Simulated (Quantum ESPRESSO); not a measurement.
# TaSe2 (R3m) in Quantum ESPRESSO: reference runs

How does TaSe2 come out in PBE? The cell is run as given and disturbed.

Program: Quantum ESPRESSO 7.5. These are calculated values, not measurements. Logs are shortened: lines on timing, memory, paths and dates and some standing lists are left out, and cuts for length are marked.

**1. Starting point**

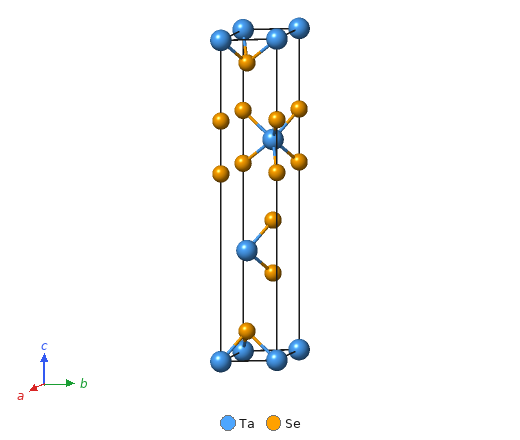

The structure, seen slightly off an axis (tantalum blue, selenium orange).

Measurements of this composition are mostly on another form, of space group No. 194.

**2. Single point, PBE**

File pw.in:

```
&CONTROL
  calculation = 'scf'
  prefix = 'pwscf'
  outdir = './tmp'
  pseudo_dir = './pseudo'
  tprnfor = .true.
  tstress = .true.
  disk_io = 'low'
/
&SYSTEM
  ibrav = 0
  nat = 3
  ntyp = 2
  ecutwfc = 55
  ecutrho = 440
  nbnd = 19
  occupations = 'smearing'
  smearing = 'fd'
  degauss = 0.00367493
/
&ELECTRONS
  conv_thr = 6d-10
  electron_maxstep = 120
  mixing_beta = 0.5
/
ATOMIC_SPECIES
Ta   180.9479 Ta_pbe_v1.uspp.F.UPF
Se    78.9710 Se_pbe_v1.uspp.F.UPF
CELL_PARAMETERS angstrom
   1.7359040624    1.0022246777    6.7392678700
  -1.7359040624    1.0022246777    6.7392678700
   0.0000000000   -2.0044493554    6.7392678700
ATOMIC_POSITIONS crystal
Ta     0.9999379300    0.9999379300    0.9999379300
Se     0.5841710600    0.5841710600    0.5841710600
Se     0.7488910100    0.7488910100    0.7488910100
K_POINTS automatic
9 9 9 0 0 0
```

File pp_density.in:

```
&INPUTPP
  prefix = 'pwscf'
  outdir = './tmp'
  filplot = 'density.dat'
  plot_num = 0
/
&PLOT
  nfile = 1
  filepp(1) = 'density.dat'
  iflag = 3
  output_format = 6
  fileout = 'density.cube'
/
```

File pp_potential.in:

```
&INPUTPP
  prefix = 'pwscf'
  outdir = './tmp'
  filplot = 'potential.dat'
  plot_num = 11
/
&PLOT
  nfile = 1
  filepp(1) = 'potential.dat'
  iflag = 3
  output_format = 6
  fileout = 'potential.cube'
/
```

Potentials or basis: SSSP 1.3 efficiency PBE.

Run with:

```console
> OMP_NUM_THREADS=1 mpirun -n 2 pw.x -nk 2 -in pw.in > pw.out
> OMP_NUM_THREADS=1 mpirun -n 1 pp.x -in pp_density.in > pp_density.out
> OMP_NUM_THREADS=1 mpirun -n 1 pp.x -in pp_potential.in > pp_potential.out
```

pw.out:

```text
This program is part of the open-source Quantum ESPRESSO suite
     for quantum simulation of materials; please cite
         "P. Giannozzi et al., J. Phys.:Condens. Matter 21 395502 (2009);
         "P. Giannozzi et al., J. Phys.:Condens. Matter 29 465901 (2017);
         "P. Giannozzi et al., J. Chem. Phys. 152 154105 (2020);
     in publications or presentations arising from this work. More details at

     Message from routine setup:
     using ibrav=0 with symmetry is DISCOURAGED, use correct ibrav instead

     K-points division:     npool     =       2
     Subspace diagonalization in iterative solution of the eigenvalue problem:
     a serial algorithm will be used

     G-vector sticks info
     --------------------
     sticks:   dense  smooth     PW     G-vecs:    dense   smooth      PW
     Sum        2953    1487    467                73879    26119    4733

     Using Slab Decomposition

     bravais-lattice index     =            0
     lattice parameter (alat)  =      13.2867  a.u.
     unit-cell volume          =     474.7351 (a.u.)^3
     number of atoms/cell      =            3
     number of atomic types    =            2
     number of electrons       =        25.00
     number of Kohn-Sham states=           19
     kinetic-energy cutoff     =      55.0000  Ry
     charge density cutoff     =     440.0000  Ry
     scf convergence threshold =      6.0E-10
     mixing beta               =       0.5000
     number of iterations used =            8  plain     mixing
     Exchange-correlation= SLA  PW   PBE  PBE
                           (   1   4   3   4   0   0   0)

     celldm(1)=  13.286743  celldm(2)=   0.000000  celldm(3)=   0.000000
     celldm(4)=   0.000000  celldm(5)=   0.000000  celldm(6)=   0.000000

     crystal axes: (cart. coord. in units of alat)
               a(1) = (   0.246891   0.142543   0.958502 )
               a(2) = (  -0.246891   0.142543   0.958502 )
               a(3) = (   0.000000  -0.285086   0.958502 )

     reciprocal axes: (cart. coord. in units 2 pi/alat)
               b(1) = (  2.025182  1.169239  0.347765 )
               b(2) = ( -2.025182  1.169239  0.347765 )
               b(3) = (  0.000000 -2.338478  0.347765 )

     PseudoPot. # 1 for Ta read from file:
     Ta_pbe_v1.uspp.F.UPF
     Pseudo is Ultrasoft + core correction, Zval = 13.0
     Generated by new atomic code, or converted to UPF format
     Using radial grid of  921 points,  7 beta functions with:
                l(1) =   0
                l(2) =   0
                l(3) =   1
                l(4) =   1
                l(5) =   2
                l(6) =   2
                l(7) =   3
     Q(r) pseudized with  6 coefficients,  rinner =    1.300   1.300   1.300
                                                       1.300   1.300   1.300
                                                       1.300

     PseudoPot. # 2 for Se read from file:
     Se_pbe_v1.uspp.F.UPF
     Pseudo is Ultrasoft + core correction, Zval =  6.0
     Generated by new atomic code, or converted to UPF format
     Using radial grid of  877 points,  6 beta functions with:
                l(1) =   0
                l(2) =   0
                l(3) =   1
                l(4) =   1
                l(5) =   2
                l(6) =   2
     Q(r) pseudized with  8 coefficients,  rinner =    1.300   1.300   1.300
                                                       1.300   1.300

     atomic species   valence    mass     pseudopotential
     Ta               13.00   180.94790     Ta( 1.00)
     Se                6.00    78.97100     Se( 1.00)

      6 Sym. Ops. (no inversion) found

   Cartesian axes

     site n.     atom                  positions (alat units)
         1        Ta     tau(   1) = (   0.0000000   0.0000000   2.8753276  )
         2        Se     tau(   2) = (   0.0000000   0.0000000   1.6797875  )
         3        Se     tau(   3) = (   0.0000000  -0.0000000   2.1534407  )

     number of k points=    85  Fermi-Dirac smearing, width (Ry)=  0.0037
                       cart. coord. in units 2pi/alat
        k(    1) = (   0.0000000   0.0000000   0.0000000), wk =   0.0027435
        k(    2) = (   0.0000000  -0.2598309   0.0386405), wk =   0.0164609
        k(    3) = (   0.0000000  -0.5196618   0.0772811), wk =   0.0164609
        k(    4) = (   0.0000000  -0.7794927   0.1159216), wk =   0.0164609
        k(    5) = (   0.0000000  -1.0393237   0.1545622), wk =   0.0164609
        k(    6) = (  -0.2250202  -0.1299155   0.0772811), wk =   0.0164609
[... 77 lines left out ...]
        k(   84) = (   0.0000000   0.0000000   0.4636865), wk =   0.0054870
        k(   85) = (   0.0000000   2.0786473   0.1545622), wk =   0.0164609

     Dense  grid:    73879 G-vectors     FFT dimensions: (  90,  90,  90)

     Smooth grid:    26119 G-vectors     FFT dimensions: (  64,  64,  64)

     Initial potential from superposition of free atoms

     starting charge      24.9987, renormalised to      25.0000

     negative rho (up, down):  9.483E-02 0.000E+00
     Starting wfcs are   21 randomized atomic wfcs

     Self-consistent Calculation

     iteration #  1     ecut=    55.00 Ry     beta= 0.50
     Davidson diagonalization with overlap
     ethr =  1.00E-02,  avg # of iterations =  3.9

     Threshold (ethr) on eigenvalues was too large:
     Diagonalizing with lowered threshold

     Davidson diagonalization with overlap
     ethr =  3.14E-04,  avg # of iterations =  2.7

     negative rho (up, down):  9.719E-02 0.000E+00

     total energy              =    -229.25155658 Ry
     estimated scf accuracy    <       0.08223513 Ry

     iteration #  2     ecut=    55.00 Ry     beta= 0.50
     Davidson diagonalization with overlap
     ethr =  3.29E-04,  avg # of iterations =  2.0
[... 69 lines left out ...]
     iteration # 10     ecut=    55.00 Ry     beta= 0.50
     Davidson diagonalization with overlap
     ethr =  6.65E-12,  avg # of iterations =  2.4

     negative rho (up, down):  1.002E-01 0.000E+00

     End of self-consistent calculation

          k = 0.0000 0.0000 0.0000 (  3271 PWs)   bands (ev):

   -59.6992 -26.1555 -26.0949 -26.0949  -5.6291  -4.2317   2.6536   6.4956
     6.4956   7.5260   7.5260   7.9779   8.8936  11.5972  11.5972  11.8215
    11.8215  12.5307  15.8698

          k = 0.0000-0.2598 0.0386 (  3279 PWs)   bands (ev):

   -59.6983 -26.1510 -26.1176 -26.1001  -5.4773  -4.1762   2.8641   5.9509
     6.6310   6.9093   7.2535   8.0628   8.8726  11.2429  11.5413  11.6730
    11.9156  13.4558  16.7197
[... 493 lines left out ...]
          k = 0.0000 2.0786 0.1546 (  3281 PWs)   bands (ev):

   -59.6983 -26.1511 -26.1176 -26.1001  -5.3398  -4.3988   3.6210   5.9212
     5.9356   6.6083   7.2899   7.4258   9.3192  11.4224  11.5669  11.6770
    11.9964  13.9514  16.8270

     the Fermi energy is     8.4720 ev

!    total energy              =    -229.26804264 Ry
     estimated scf accuracy    <          9.5E-11 Ry
     smearing contrib. (-TS)   =      -0.00159616 Ry
     internal energy E=F+TS    =    -229.26644648 Ry

     The total energy is F=E-TS. E is the sum of the following terms:
     one-electron contribution =     -75.49544781 Ry
     hartree contribution      =      46.34065198 Ry
     xc contribution           =    -101.67941900 Ry
     ewald contribution        =     -98.43223165 Ry

     convergence has been achieved in  10 iterations

     negative rho (up, down):  1.002E-01 0.000E+00

     Forces acting on atoms (cartesian axes, Ry/au):

     atom    1 type  1   force =     0.00000000    0.00000000   -0.00038562
     atom    2 type  2   force =    -0.00000000   -0.00000000   -0.00492938
     atom    3 type  2   force =    -0.00000000   -0.00000000    0.00531500

     Total force =     0.007259     Total SCF correction =     0.000027

     Computing stress (Cartesian axis) and pressure

     negative rho (up, down):  1.002E-01 0.000E+00
          total   stress  (Ry/bohr**3)                   (kbar)     P=        7.83
   0.00002859   0.00000000   0.00000000            4.21        0.00        0.00
  -0.00000000   0.00002859   0.00000000           -0.00        4.21        0.00
  -0.00000000   0.00000000   0.00010260           -0.00        0.00       15.09

=------------------------------------------------------------------------------=
   JOB DONE.
=------------------------------------------------------------------------------=
```

pp_potential.out:

```text
This program is part of the open-source Quantum ESPRESSO suite
     for quantum simulation of materials; please cite
         "P. Giannozzi et al., J. Phys.:Condens. Matter 21 395502 (2009);
         "P. Giannozzi et al., J. Phys.:Condens. Matter 29 465901 (2017);
         "P. Giannozzi et al., J. Chem. Phys. 152 154105 (2020);
     in publications or presentations arising from this work. More details at

     IMPORTANT: XC functional enforced from input :
     Exchange-correlation= PBE
                           (   1   4   3   4   0   0   0)
     Any further DFT definition will be discarded
     Please, verify this is what you really want

     G-vector sticks info
     --------------------
     sticks:   dense  smooth     PW     G-vecs:    dense   smooth      PW
     Sum        2953    1487    467                73879    26119    4733

     Using Slab Decomposition

     negative rho (up, down):  1.002E-01 0.000E+00

     Calling punch_plot, plot_num =  11
     Writing data to file  potential.dat
     Reading data from file  potential.dat

     Writing data to be plotted to file potential.cube
     Plot Type: 3D                     Output format: Gaussian cube

=------------------------------------------------------------------------------=
   JOB DONE.
=------------------------------------------------------------------------------=
```

Wall time 2.5 min (2 MPI ranks of Arm Neoverse V1, shared host); peak memory 0.72 GiB.

Results:

* Free energy: -3119.3506 eV
* Pressure: 0.8 GPa
* Largest force: 0.137 eV/Å
* Band gap on the k mesh: none (metal or under the smearing width)

Forces in eV/Å, atoms in the order of the input:
```
Ta   0.000  0.000 -0.010
Se   0.000  0.000 -0.127
Se   0.000  0.000  0.137
```

Stress tensor (GPa, compression positive):
```
0.42 0.00 0.00
0.00 0.42 0.00
0.00 0.00 1.51
```

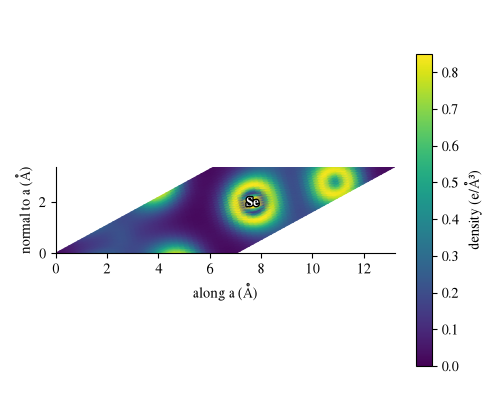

Electron density as the program wrote it (valence pseudo-density) in the ac plane at y = 0.584 (fractional), which holds Se.

Caveat: an odd number of electrons without spin polarisation forces a metal; a magnetic or distorted state may lie lower. The run has no spin-orbit coupling, so splittings on Ta are missing.

**3. Single point, PBE (atoms moved at random, drawn with an rms of 0.05 Å)**

Changes to pw.in since step 2:

```diff
@@ -7,3 +7,3 @@
   tstress = .true.
-  disk_io = 'low'
+  disk_io = 'nowf'
 /
@@ -33,5 +33,5 @@
 ATOMIC_POSITIONS crystal
-Ta     0.9999379300    0.9999379300    0.9999379300
-Se     0.5841710600    0.5841710600    0.5841710600
-Se     0.7488910100    0.7488910100    0.7488910100
+Ta     1.0090540000    1.0121880000    0.9823390000
+Se     0.5763490000    0.5904940000    0.5887060000
+Se     0.7561910000    0.7533650000    0.7349040000
 K_POINTS automatic
```

Potentials or basis: SSSP 1.3 efficiency PBE.

Run with:

```console
> OMP_NUM_THREADS=1 mpirun -n 2 pw.x -nk 2 -in pw.in > pw.out
```

It took 9.2 min on 2 MPI ranks of Arm Neoverse V1, shared host; peak memory 0.98 GiB.

The run converged. Its results:

| Quantity | Value |
| --- | --- |
| Free energy | -3119.3200 eV |
| Pressure | 2.1 GPa |
| Largest force | 0.693 eV/Å |
| Band gap on the k mesh | none (metal or under the smearing width) |

Forces in eV/Å, atoms in the order of the input:
```
Ta  -0.059 -0.548 -0.419
Se   0.116  0.388 -0.230
Se  -0.057  0.160  0.649
```

Stress tensor (GPa, compression positive):
```
 1.79  0.03 -0.64
 0.03  0.69 -0.86
-0.64 -0.86  3.70
```

Levels at points of the mesh, in eV from the Fermi level:
```tsv
k point	band 10	band 11	band 12	band 13	band 14	band 15	band 16	band 17
(0.00, 0.00, 0.00)	-1.16	-0.84	-0.48	0.48	2.91	3.27	3.36	3.48
```

Caveat: an odd number of electrons without spin polarisation forces a metal; a magnetic or distorted state may lie lower.
